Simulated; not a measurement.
## Ca2AsI: 5 runs along one coordinate

System: Ca2AsI (4 atoms in the cell).
Method: DFT r2SCAN, scalar-relativistic, plane waves, PAW, no spin polarisation.

The 5 runs differ only in the geometry, by a strain of the cell at fixed fractional positions. Against run 3, the strain is εzz = η. The structure derives from an entry of the Crystallography Open Database.

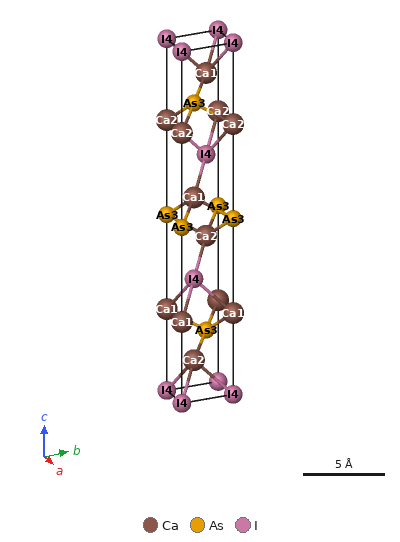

Figure 1. The structure of run 3 (ball-and-stick view of the cell 3 times as large as that of the calculation, set on its symmetry axes, seen slightly off an axis; atoms are numbered from 1 in the order of the input). An atom can appear more than once, as a periodic image.

### Input of run 3
```yaml
crystal:
  lattice:
    - [2.1655217108, 1.2502645427, 7.43]
    - [-2.1655217108, 1.2502645427, 7.43]
    - [0.0, -2.5005290854, 7.43]
  atoms:
    - { symbol: Ca, position: [0.2313, 0.2313, 0.2313] }
    - { symbol: Ca, position: [0.7687, 0.7687, 0.7687] }
    - { symbol: As, position: [0.5, 0.5, 0.5] }
    - { symbol: I, position: [0.0, 0.0, 0.0] }
basis:
  ecutwfc: 500
kpoints:
  mp_grid: { grid: [6, 6, 6] }
hamiltonian:
  xc: r2scan
scf:
  occupations: { method: gaussian, width: 0.05 }
output:
  forces: true
  stress: true
  eigenvalues: true
```

Command:
```bash
dft run input.yaml --threads 1 --pin off --max-ram 2560MiB --backend cpu --events-out ev --progress --plain --runs-dir out
```

Lattice vectors (Å) and fractional positions of run 3:
```
   2.165522    1.250265    7.430000
  -2.165522    1.250265    7.430000
   0.000000   -2.500529    7.430000
Ca  0.231300  0.231300  0.231300
Ca  0.768700  0.768700  0.768700
As  0.500000  0.500000  0.500000
I   0.000000  0.000000  0.000000
```

Run 2 differs from it as follows:
```diff
-    - [2.1655217108, 1.2502645427, 7.43]
-    - [-2.1655217108, 1.2502645427, 7.43]
-    - [0.0, -2.5005290854, 7.43]
+    - [2.1655217108, 1.2502645427, 7.31855]
+    - [-2.1655217108, 1.2502645427, 7.31855]
+    - [0.0, -2.5005290854, 7.31855]
```

### Results, with one run withheld

| run | strain parameter η (%) | free energy per atom, from the lowest run given (meV) | pressure (GPa) | gap on the mesh (eV) |
| --- | --- | --- | --- | --- |
| 1 | −3.0000 | 10.91 | 2.41 | 1.84 |
| 2 | −1.5000 | ? | ? | ? |
| 3 | 0.0000 | 0.75 | 1.12 | 1.82 |
| 4 | 1.5000 | 0.00 | 0.53 | 1.80 |
| 5 | 3.0000 | 1.98 | −0.01 | 1.78 |

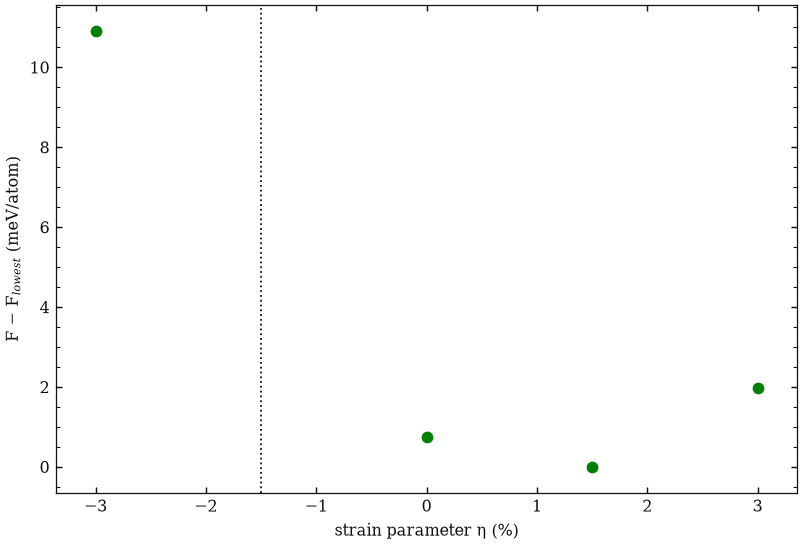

Figure 2. Free energy per atom of the runs given; the dotted line marks run 2.

What should run 2 give?

A quadratic polynomial in the coordinate, fitted to the 4 runs given, misses them by at most 0.03 meV per atom. With x = η − 0.3750, it reads F = 0.30723 − 1.0127 x + 0.6304 x² (meV per atom). At run 2 it gives 4.42 meV per atom, and the run itself gives 4.35. The fit has its minimum at η = 1.1782 %. The gap on the mesh goes, without turning, from 1.84 eV in run 1 to 1.78 eV in run 5; run 2 has 1.83 eV. These are gaps of this functional on this mesh, which can miss the band edges; they aren't the measured gap.

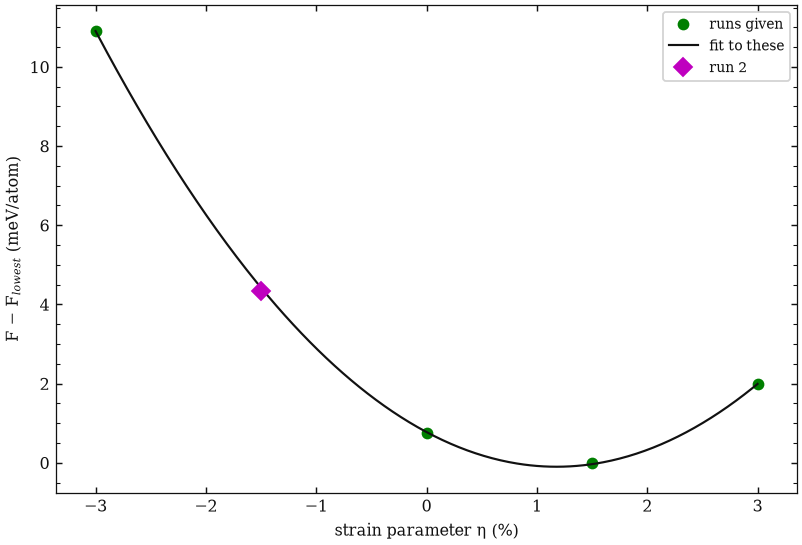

Figure 3. The fit and the withheld run.

### Output, shortened to warnings, some set-up lines, iterations and results (run 2)
```
Basis set: ecut = 500 eV, 2985 PW (Γ), FFT grids on a1−a3, a2−a3, a3, exchange–correlation on 128×128×240 points (64 copies of the dense FFT grid, shifted against one another)
Symmetry: 12 space group operations
k-points: 32 of 216
Initial density: superposition of atomic densities (neutral atoms: chi_scale 0, normalization atom), corrected by the library's trained network
[...]
SCF iter   1: F=—  HF=-16042.446460 eV  |F-HF|=—  |Δ(HF+E_count)|=         —  Δρ=5.31e-3  dr2=6.02e-2  dr2_τ=1.25e-2  ethr=1.77e-3  ⟨swp⟩=9.9  Hψ=6064  notcnv=0
SCF iter   2: F=—  HF=-16042.522418 eV  |F-HF|=—  |Δ(HF+E_count)|=   7.60e-2  Δρ=2.33e-3  dr2=1.07e-2  dr2_τ=2.57e-4  ethr=1.16e-4  ⟨swp⟩=3.0  Hψ=2139  notcnv=0  defer=56
SCF iter   3: F=—  HF=-16042.520146 eV  |F-HF|=—  |Δ(HF+E_count)|=   2.27e-3  Δρ=7.81e-4  dr2=9.28e-4  dr2_τ=4.24e-5  ethr=2.06e-5  ⟨swp⟩=3.0  Hψ=1949  notcnv=0  defer=24
SCF iter   4: F=—  HF=-16042.520209 eV  |F-HF|=—  |Δ(HF+E_count)|=   6.32e-5  Δρ=3.42e-4  dr2=1.13e-4  dr2_τ=7.80e-6  ethr=1.78e-6  ⟨swp⟩=2.9  Hψ=1698  notcnv=0  defer=24
SCF iter   5: F=—  HF=-16042.520264 eV  |F-HF|=—  |Δ(HF+E_count)|=   5.47e-5  Δρ=5.93e-5  dr2=5.51e-6  dr2_τ=3.24e-7  ethr=2.18e-7  ⟨swp⟩=2.8  Hψ=1704  notcnv=0  defer=24
SCF iter   6: F=—  HF=-16042.520265 eV  |F-HF|=—  |Δ(HF+E_count)|=   1.45e-6  Δρ=1.30e-5  dr2=2.42e-7  dr2_τ=8.28e-9  ethr=1.06e-8  ⟨swp⟩=2.0  Hψ=1714  notcnv=0  defer=24
SCF iter   7: F=-16042.520265 eV  HF=-16042.520265 eV  |F-HF|=1.60e-8  |Δ(HF+E_count)|=   1.30e-8  Δρ=3.89e-6  dr2=2.33e-8  dr2_τ=3.89e-10  ethr=1.92e-10  ⟨swp⟩=11.1  Hψ=4630 …
SCF 1 converged in 7 iterations: F = -16042.520265 eV  dr2 = 2.33e-8
SCF converged after 7 iterations
Free energy (F): -16042.520265 eV
Harris-Foulkes:  -16042.520265 eV  (|F-HF|=1.60e-8)
Internal energy: -16042.520265 eV  (E = F + TS)
E sigma→0 (E₀):  -16042.520265 eV
Fermi energy:    8.164526 eV
--- Per-component energies (eV) ---
  E_band       = -931.591080
  E_kinetic    = 851.064663
  E_local      = -5371.452221  (includes V_loc(G=0)·N_el)
  E_nonlocal   = -633.885202
  E_hartree    = 2566.581926
  E_xc         = -470.991310
  E_vxc        = -614.561181  (∫ρ·V_xc dr)
  E_paw        = -8414.876272  (= ΣΔE_a)
  E_vpaw       = -331.629965  (= ΣTr[D̂ρ^β])
  E_aug_tail   = -0.000042  (compensation charges beyond the density's cutoff)
  E_vtau       = 35.703359  (kinetic-family band-sum trace: ∫τ·v_τ [+ j·A + Jᵃ·Aᵃ] dr)
  E_ewald      = -4567.136122
  E_core_change = -1.825685  (= ΣΔE_core)
  E_smearing   = -0.000000  (= −TS)
  E_closure    = 0.000000  (closes the sum)
  Σ components = -16042.520265   (vs F -16042.520265, Δ=0.00e0)
--- Forces (eV/Å), atoms counted from 1 ---
  atom   1  Ca    -0.00000000    -0.00000000     0.14815953
  atom   2  Ca     0.00000000     0.00000000    -0.14815953
  atom   3  As     0.00000000     0.00000000     0.00000000
  atom   4  I      0.00000000     0.00000000     0.00000000
  max |Σ_I F_I| component: 6.73e-29 eV/Å
--- Stress (GPa, compression-positive) ---
        1.716515       0.000000       0.000000
        0.000000       1.716515       0.000000
        0.000000       0.000000       1.790372
  P = ⅓ Tr σ = 1.7411 GPa (17.411 kbar)
```

Run times: 5 timed runs behind this (r2SCAN single point; inputs of 4 atoms) took 20 s of wall time each, on one thread of Arm Neoverse V1. The hosts were shared, and the program was a development build.
